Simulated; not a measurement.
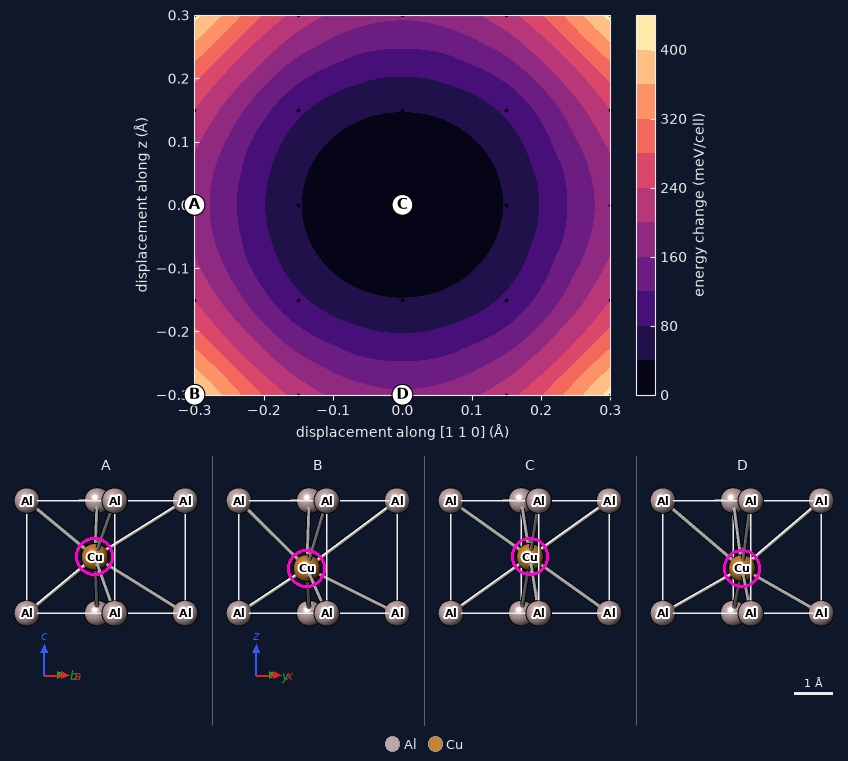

A scan of crystalline AlCu (Pm-3m): the Cu atom (one in each cell of 2 atoms) is moved over the plane of the Cartesian directions [1 1 0] and z, all else fixed. The map is interpolated between the computed points (dots). The lettered frames are marked on it. The picture is a ball-and-stick view of the cell of the calculation, seen nearly along the normal of the scanned plane. The ringed atoms are those of the scanned coordinates.

All numbers below come from DFT PBEsol, scalar-relativistic, plane waves, PAW. Set-up: plane-wave cutoff 420 eV; k-point mesh 16 × 16 × 16; occupations gaussian; smearing width 0.15 eV; no spin polarisation. Energies (free energies at the smearing named) are counted from the cell as listed in its source, which wasn't relaxed.

Describe the energy landscape.

Answer. In pairs of (displacement along [1 1 0] (Å); displacement along z (Å)): the lowest computed point lies at (0.00, 0.00) (0 meV/cell), the highest at (−0.30, −0.30), (0.30, 0.30), (0.30, −0.30), (−0.30, 0.30) (412 meV/cell).  Over the ranges scanned the energy rises by about as much along both axes. The frames lie at A (−0.30, 0.00): 181 meV/cell, B (−0.30, −0.30): 412 meV/cell, C (0.00, 0.00): 0 meV/cell, D (0.00, −0.30): 166 meV/cell.

Cost: 9 of the runs behind this (PBEsol single point; inputs of 2 atoms) took 7.9 to 34 s of wall time each (median 20 s), on one thread of AMD EPYC 7R43 (Zen 3) or Intel Xeon Platinum 8259CL (Skylake/Cascade Lake). Launch command: `dft run input.yaml --threads 1 --pin off --max-ram 2560MiB --backend cpu --events-out ev --progress --plain --runs-dir out`. The hosts were shared with other jobs. The program was a development build.
